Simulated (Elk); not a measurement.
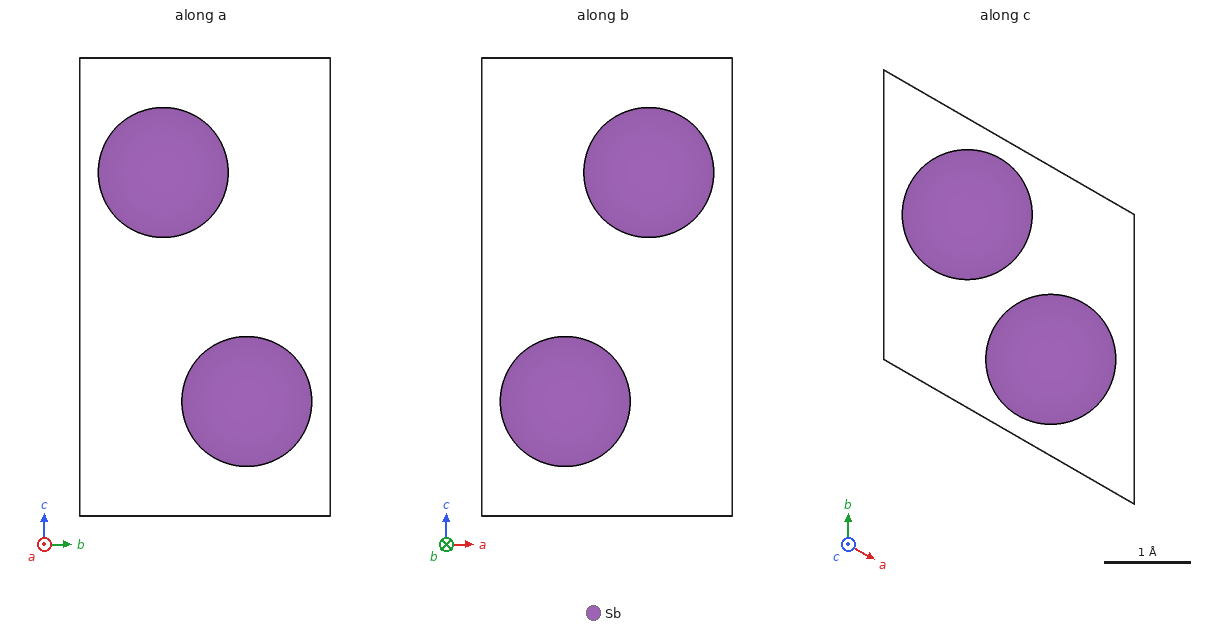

A spheres-only rendering, viewed along the a axis, along the b axis and along the c axis. The wireframe shows the conventional unit cell.

Cell dimensions are a = 3.380 Å, b = 3.380 Å, c = 5.348 Å, α = 90.00°, β = 90.00°, γ = 120.00°.

Question: How many atoms does the box hold, once sharing is allowed for?

Answer: 2 (antimony), counting shared atoms by their share.

Question: Name the space group.

Answer: P6_3/mmc (No. 194), with Sb on 2c.

Question: Structure type?

Answer: Hexagonal close-packed (Mg type).

Starting structure: a structure as deposited in the Crystallography Open Database. The cell was then strained or its atoms displaced on purpose. An electronic-structure calculation with Elk was run on it.

Cost: the Elk run behind this (2 atoms in its input) took 52 s on one thread of Arm Neoverse N1. The command was `OMP_NUM_THREADS=1 elk`. The host was shared with other jobs, which can slow a run.
